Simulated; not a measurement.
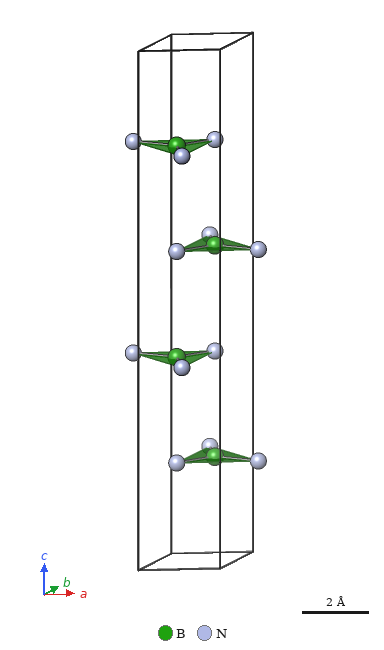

The image is a polyhedral drawing of a crystal, viewed from the side at a slight tilt. One simulation cell is framed, with atoms on its boundary repeated. Some atoms of the next cells are drawn as well.

BN, a = 2.51 Å, b = 2.51 Å, c = 16.23 Å, α = 90.00°, β = 90.00°, γ = 60.00°.

All computed values are from the program, DFT PBE+D3(BJ), scalar-relativistic, plane waves, PAW. Settings: E_cut = 420 eV, the zone sampled with 10×10×2 points, Gaussian smearing of 0.05 eV, no spin polarisation.

> Metal or not?

An insulator at this level, with a gap of 4.32 eV on the k-mesh (the true edges may lie between mesh points, so the gap can be somewhat smaller).

The structure was taken from a structure as deposited in the Crystallography Open Database. The crystal was then opened or pressed together across a cut. A calculation with the program used it as input.

Cost: the PBE+D3(BJ) single point behind this (8 atoms in its input) needed 2.4 s (wall time) on 2 threads of Arm Neoverse V1, with a peak memory of 0.36 GiB. The host was shared with other jobs. The program was a development build.
